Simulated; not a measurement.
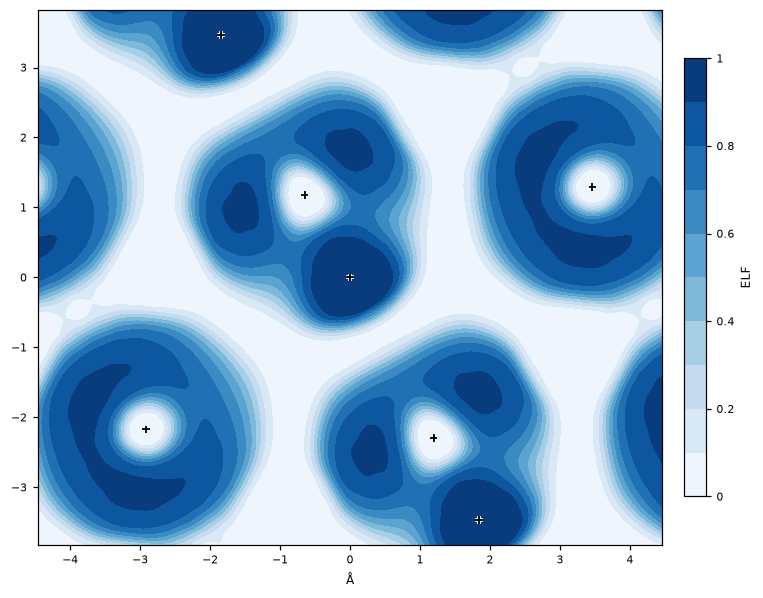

The electron localisation function on a plane through atoms (crosses mark nuclei in the plane).

Computed with DFT r2SCAN, scalar-relativistic, plane waves, PAW.

Candidates:
A. LiHS, a = 6.11 Å, b = 5.60 Å, c = 5.51 Å, α = 90.00°, β = 90.00°, γ = 90.00°. Space group Ama2.
B. AlNi3, a = 3.65 Å, b = 3.65 Å, c = 6.05 Å, α = 90.00°, β = 90.00°, γ = 90.00°. Space group I4/mmm; a structure from a database of computed crystals, not necessarily the ambient phase; changed on purpose from its base cell (strain -0.080 along x and y, +0.080 along z, atoms carried along); computed pressure about 22 GPa in this cell; computed without spin polarisation.
C. TaGa3, a = 3.79 Å, b = 3.79 Å, c = 8.67 Å, α = 90.00°, β = 90.00°, γ = 90.00°. Space group I4/mmm.

### Which candidate gave the map?

Candidate A: LiHS on the (111) plane of the conventional cell, which holds H and S. S–H (1.34 Å): the ELF climbs to about 1 towards the hydrogen, as it does in any bond to H; a covalent bond by its length.

Wall times: r2SCAN cell relaxation (6 atoms), 67 s on one thread; r2SCAN single point (2 runs, 4 atoms), 30 s to 6.4 min each on 1 to 2 threads. They ran on Arm Neoverse V1. Each time covers all that its run computed. The hosts were shared with other jobs. The program was a development build.
